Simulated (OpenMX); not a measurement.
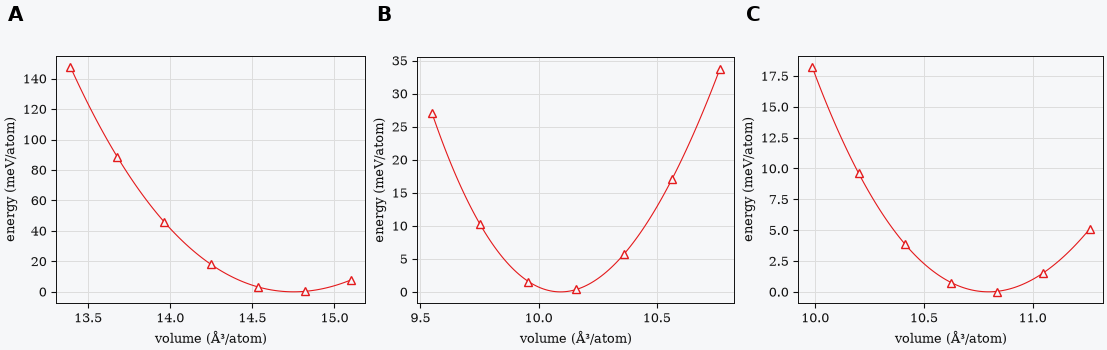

Each panel shows the energy against volume for one of these solids: LuH₂, Fm-3m (No. 225); Tc, P6_3/mmc (No. 194); TiC, Fm-3m (No. 225).

How it was computed, with OpenMX 3.8.5: DFT in numerical atomic orbitals with pseudopotentials, no spin polarisation; energies at scaled volumes of the given cell, shape and fractions fixed, counted from the fit's minimum, third-order Birch-Murnaghan fit. Level: PBE.

> Match the panels to the solids.

A is Tc (energy from 0 meV/atom to 147 meV/atom, V0 14.75 Å³/atom, B0 316 GPa); B is TiC (energy from 0.37 meV/atom to 33.79 meV/atom, V0 10.09 Å³/atom, B0 269 GPa); C is LuH₂ (energy from 0.03 meV/atom to 18.22 meV/atom, V0 10.8 Å³/atom, B0 86.3 GPa).

For Tc, limits of the calculation: the atomic fractions, and in a volume scan the shape, are frozen while scaling, which makes layered, chain and framework solids too stiff.

For TiC, limits of the calculation: one d function on a transition metal.

Time and hardware: 21 of the runs behind this (PBE single point; inputs of 2 to 4 atoms) took 93 s to 4.4 min of wall time each (median 3 min), on one thread of various AMD EPYC and Intel Xeon processors. Launch command of the longest: `openmx LuH2.dat -nt 1 > LuH2.std`. The hosts were shared, so the times are rough.
